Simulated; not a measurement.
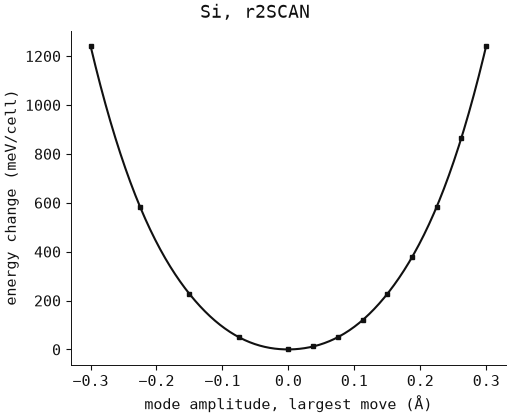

The figure shows the energy change against mode amplitude for Si, space group P6/mmm (No. 191).

Starting cell:
```yaml
crystal:
  lattice:
    - [0.00000, 0.00000, 2.49380]
    - [2.62900, 0.00000, 0.00000]
    - [0.00000, 4.55356, 0.00000]
  atoms:
    - { symbol: Si, position: [0.00000, 0.00000, 0.00000] }
    - { symbol: Si, position: [0.00000, 0.50000, 0.50000] }
```

Displacement pattern for amplitude 1 (x, y, z for each atom, in the order of the cell):
```csv
atom,x,y,z
Si1,0.00,-1.00,0.00
Si2,0.00,1.00,0.00
```

How it was computed, with an electronic-structure code: a normal mode of the cell frozen into a crystal at growing amplitude, by plane-wave density functional theory with PAW datasets, free energies less that of the undisturbed cell, pressure positive in compression; scalar-relativistic. Level: r2SCAN, no spin polarisation.

- wave cutoff: 500 eV
- k mesh: 24×22×14
- occupations: Gaussian
- smearing width: 0.15 eV
- k shift: (0, 0, 0) (mesh steps)
- start: relaxed

The points at mode amplitude −0.225, −0.075, 0.15 and 0.3 follow from computed ones by symmetry.

From this curve and the settings, what does the calculation give for the force along the mode and pressure at the same points?

The force along the mode falls from 11.4 eV/Å at mode amplitude −0.3000 Å to −11.4 eV/Å at 0.3000 Å, and changes sign near 0.000 Å. The pressure goes from 25.8 GPa at mode amplitude −0.3000 Å to 25.8 GPa at 0.3000 Å, not monotonically, with a low of 0.0 GPa at 0.0000 Å.

| mode amplitude, largest move (Å) | force along the mode (eV/Å) | pressure (GPa) |
| --- | --- | --- |
| −0.3000 | 11.4 | 25.8 |
| −0.2250 | 6.4 | 13.9 |
| −0.1500 | 3.4 | 5.9 |
| −0.0750 | 1.4 | 1.5 |
| 0.0000 | 0.0 | 0.0 |
| 0.0375 | −0.6 | 0.4 |
| 0.0750 | −1.4 | 1.5 |
| 0.1125 | −2.3 | 3.3 |
| 0.1500 | −3.4 | 5.9 |
| 0.1875 | −4.7 | 9.5 |
| 0.2250 | −6.4 | 13.9 |
| 0.2625 | −8.7 | 19.3 |
| 0.3000 | −11.4 | 25.8 |

Run times: 9 of the runs behind this (r2SCAN single point; inputs of 2 atoms) needed 13 to 21 s of wall time each (median 13 s), on 2 threads of Intel Xeon Platinum 8488C (Sapphire Rapids). Launch command: `dft run input.yaml --threads 2 --pin off --max-ram 5120MiB --backend cpu --events-out ev --progress --plain --runs-dir out`. The hosts were shared with other jobs. The program was a development build.
